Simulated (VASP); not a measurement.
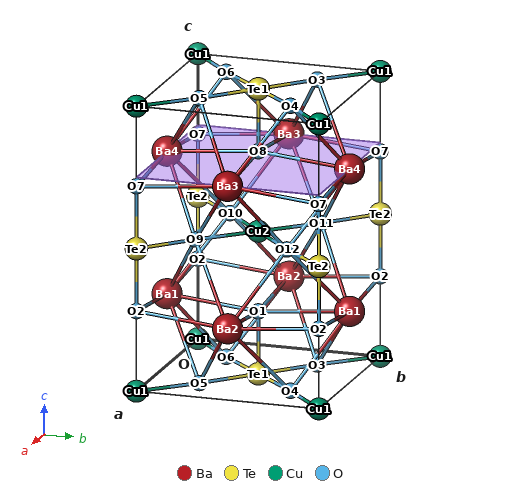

For Ba2CuTeO6, an entry of the Crystallography Open Database, as set up for an electronic-structure calculation: the shaded plane is a symmetry element of the crystal. All values are computed from the atomic coordinates in the standard setting (tolerance 0.002 Å).

a = 5.590 Å, b = 5.590 Å, c = 8.643 Å, α = 90.00°, β = 90.00°, γ = 90.00°.

```csv
atom,x,y,z
Ba1,0.5000,0.0000,0.2500
Ba2,0.0000,0.5000,0.2500
Te1,0.5000,0.5000,0.0000
Cu1,0.0000,0.0000,0.0000
O1,0.5000,0.5000,0.2190
O2,0.0000,0.0000,0.2810
O3,0.2440,0.7370,0.0000
O4,0.7370,0.7560,0.0000
O5,0.7560,0.2630,0.0000
O6,0.2630,0.2440,0.0000
Ba3,0.0000,0.5000,0.7500
Ba4,0.5000,0.0000,0.7500
Te2,0.0000,0.0000,0.5000
Cu2,0.5000,0.5000,0.5000
O7,0.0000,0.0000,0.7190
O8,0.5000,0.5000,0.7810
O9,0.7440,0.2370,0.5000
O10,0.2370,0.2560,0.5000
O11,0.2560,0.7630,0.5000
O12,0.7630,0.7440,0.5000
```

Q: Is it a mirror or a glide plane, and what is the operation?

A: It is a glide plane with glide vector (1/2, 1/2, 0), parallel to (0 0 1), through (1/2, 1/2, 3/4): x, y, z → x+1/2, y+1/2, −z+3/2.

Q: Onto which atom does it carry each atom (up to whole multiples of a, b and c)?

A: Ba1 → Ba2, Ba2 → Ba1, Te1 → Te2, Cu1 → Cu2, O1 → O2, O2 → O1, O3 → O9, O4 → O10, O5 → O11, O6 → O12, Ba3 → Ba4, Ba4 → Ba3, Te2 → Te1, Cu2 → Cu1, O7 → O8, O8 → O7, O9 → O3, O10 → O4, O11 → O5, O12 → O6.

Q: What is the crystal's space group?

A: I4/m (No. 87).

The PBE single point behind this (10 atoms in its input) took 6.6 min of wall time on one MPI rank of Intel Xeon 6975P-C (Granite Rapids). The command was `mpirun -np 1 vasp_std > vasp.out`. The host was shared, so the time is rough.
